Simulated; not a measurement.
Scan of the density cutoff.
The run: Al2Ru (I4/mmm, 3 atoms in the cell), by DFT r2SCAN, scalar-relativistic, plane waves, PAW; cutoff 500 eV, 18×18×18 k-mesh, Gaussian smearing of 0.1 eV.
ΔE is the free energy less its value at the largest setting, 4500 eV.
Dashed lines or grey bands mark the tolerance: 1 meV/atom and 0.1 GPa.
Values: 1000 eV, 1500 eV, 2000 eV and 4500 eV.

### How do the results converge (to 1 meV/atom and 0.1 GPa)?

The free energy is within 1 meV/atom of the largest setting's value at every setting shown, 1000 eV included. The largest deviation is 0.3 meV/atom. The pressure is within 0.1 GPa of the largest setting's value at every setting shown, 1000 eV included. The largest deviation is 0.02 GPa.

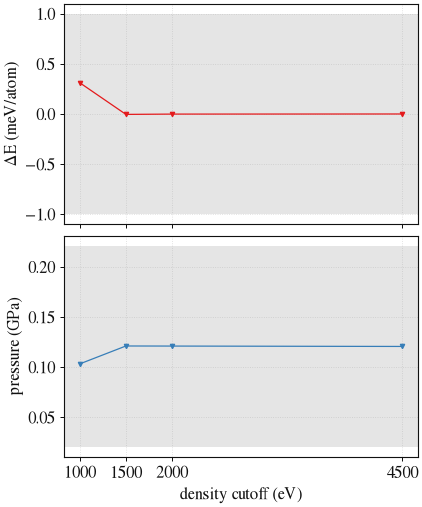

Run times: 4 timed runs behind this (r2SCAN single point) took 20 to 42 s of wall time each, on one thread of Intel Xeon 6975P-C (Granite Rapids) or Intel Xeon Platinum 8259CL (Skylake/Cascade Lake). Shared hosts; development build.
